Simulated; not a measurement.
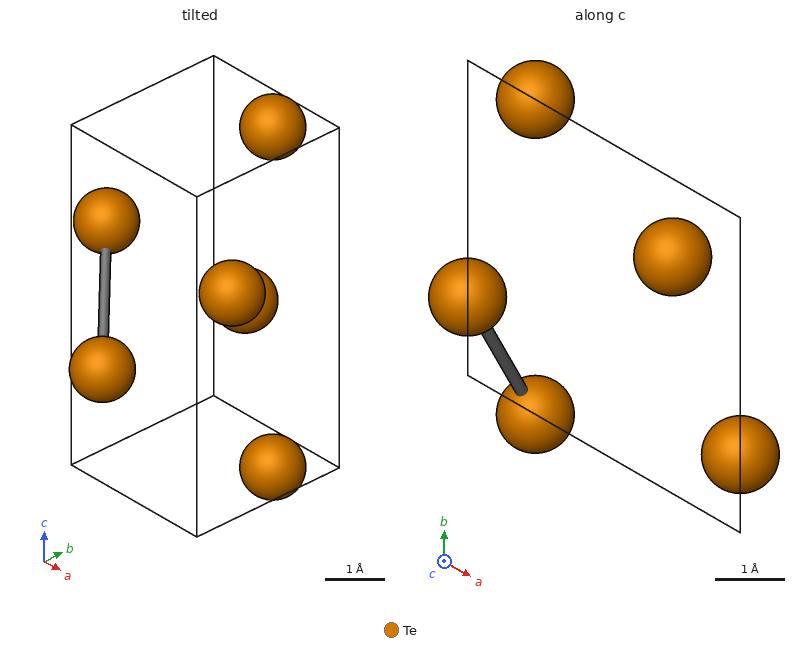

A ball-and-stick rendering, viewed slightly off an axis and along the c axis. The frame is the conventional unit cell; atoms at its boundary are shown with their periodic copies.

Te, space group P3_121 (No. 152), a = 4.600 Å, b = 4.600 Å, c = 6.120 Å, α = 90.00°, β = 90.00°, γ = 120.00°. The initial geometry was a structure listed in the Materials Project. The cell was then strained or its atoms displaced on purpose. It went into a calculation with the program.

This one geometry was computed with an electronic-structure code (DFT, plane waves, PAW) at three levels of theory: HSE06, r2SCAN and PBE.

> Which level gives the highest pressure at this volume, and what does that say about its equilibrium volume?

Highest: PBE (-0.4 GPa), which points to the largest equilibrium volume. Lowest, with the smallest volume: HSE06 (-1.9 GPa). Levels within 0.5 GPa of each other can't be told apart.

> How does the band gap change with the level of theory?

PBE: a gap of 0.11 eV, indirect; r2SCAN: a gap of 0.30 eV, indirect; HSE06: a gap of 0.59 eV, indirect.

> Collect the results in a table.

| level | cutoff (eV) | k-mesh of the run's cell | gap (eV) | pressure (GPa) |
| --- | --- | --- | --- | --- |
| HSE06 | 420 | 6×6×4 | 0.59 | -1.9 |
| r2SCAN | 500 | 6×6×4 | 0.30 | -1.0 |
| PBE | 420 | 6×6×4 | 0.11 | -0.4 |

Gaps are taken on the k-mesh, the band path or extra points of each run.

Wall times with 3 atoms in the input: PBE single point, 2 s; r2SCAN single point, 3.9 s; HSE06 single point, 98 s. They ran on 4 threads of AMD EPYC 7R43 (Zen 3). Launch command: `dft run input.yaml --threads 4 --pin off --max-ram 5529MiB --backend cpu --events-out ev --progress --plain --runs-dir out`. This isn't a like-for-like benchmark. The hosts were shared, and the program was a development build.
